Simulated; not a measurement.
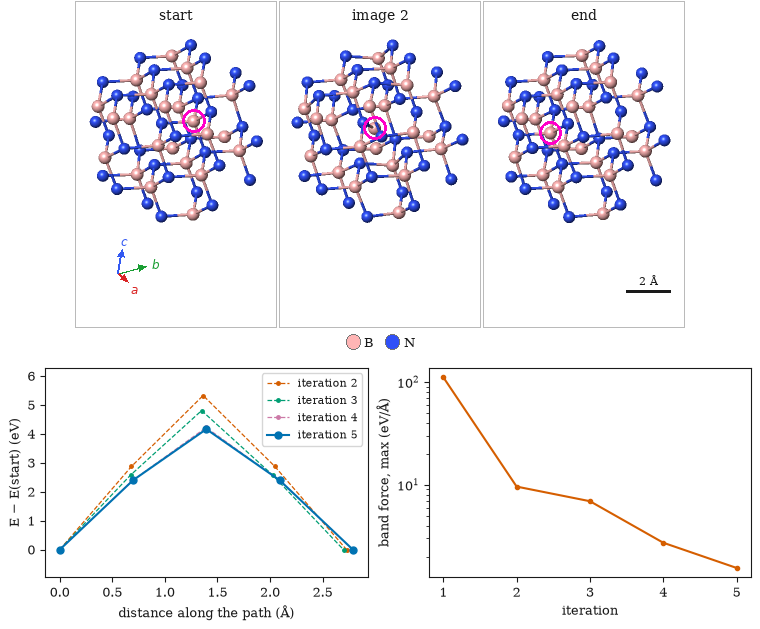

A nudged-elastic-band calculation for a defect cell of composition B7N8 (cell charge −3) with a B vacancy (15 atoms in the cell). Images are numbered from 0 (start) to 4 (end). The plot follows the band through its iterations. Style: ball-and-stick. Shown: the atoms within 4.3 Å of the middle of the path, slightly off an axis. The moving atom is ringed, with any periodic copies. Bonds to atoms that aren't drawn are left out.

Method: DFT PBEsol, scalar-relativistic, plane waves, PAW. Run with plane-wave cutoff 420 eV; k-point mesh 4 × 4 × 4; Gaussian smearing 0.05 eV; 3 movable images; no climbing image; force threshold 0.05 eV/Å; iteration limit 5.

How did the profile develop, and is the result final?

The result isn't final. The band hadn't converged when the run stopped after 5 iterations. The largest component of the band force went from 110 to 1.5 eV/Å. The barrier read from it is provisional: over the last two iterations the highest image moved from 4.81 eV to 4.17 eV. The first iteration put the highest image at 22.68 eV. The barrier is about 4.17 eV in both directions, with image 2 at the top; the ends have the same energy.

Limits of the set-up: the periodic images lie only 5.1 Å apart, so the values are limited by the cell's size; the cell is charged, on a uniform background, and energies carry no finite-size correction.

Time and hardware: the PBEsol path search behind this (15 atoms in its input) lasted 85 s of wall time on 4 threads of Arm Neoverse V1, with a peak memory of 0.81 GiB. Launch command: `dft run input.yaml --threads 4 --pin off --max-ram 9216MiB --backend cpu --events-out ev --progress --plain --runs-dir out`. The host was shared, and the program was a development build.
